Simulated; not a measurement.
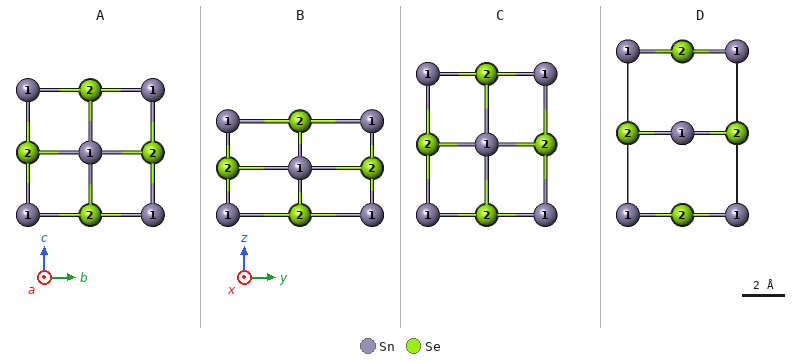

Solid SnSe (Fm-3m): the ratio of the cell's length along z to its lengths across, counted as 1 for the reference, is changed at fixed volume (a tetragonal or Bain path), with the atoms kept at their fractional coordinates. x, y and z are the Cartesian axes of the input. A ball-and-stick model of the conventional cell (4 times the calculation's cell), seen along the a axis. Lengths and directions refer to the drawn axes.

Computed with DFT PBE+D3(BJ), scalar-relativistic, plane waves, PAW. Settings: plane-wave cutoff 420 eV; k-point mesh 12 × 12 × 12; occupations gaussian; smearing width 0.05 eV; no spin polarisation. Energies (free energies at the smearing named) are counted from the cell as listed in its source, which wasn't relaxed.

> Order these geometries by energy, lowest first.

Lowest first: A (the relative ratio 1.00, 0 meV/atom), C (the relative ratio 1.20, 181 meV/atom), D (the relative ratio 1.50, 717 meV/atom), B (the relative ratio 0.65, 1587 meV/atom). Over the whole scan: of the computed points the lowest is at the relative ratio 1.00, 0 meV/atom. The unrelaxed reference is under a pressure of −1.1 GPa. The distortion takes the space group from Fm-3m to I4/mmm. At the relative ratio 1.50 the cell of the drawing goes a 6.020 → 5.259 Å, b 6.020 → 5.259 Å, c 6.020 → 7.888 Å. The band gap on the mesh, 0.39 eV in the reference, closes at 0.65, 0.707, 0.78, 0.85, 1.10, 1.20, 1.30, 1.414, 1.50.

Run times: 12 of the runs behind this (PBE+D3(BJ) single point; inputs of 2 atoms) needed 2.8 to 7.2 s of wall time each (median 6.3 s), on one thread (processor not recorded). The program was a development build.
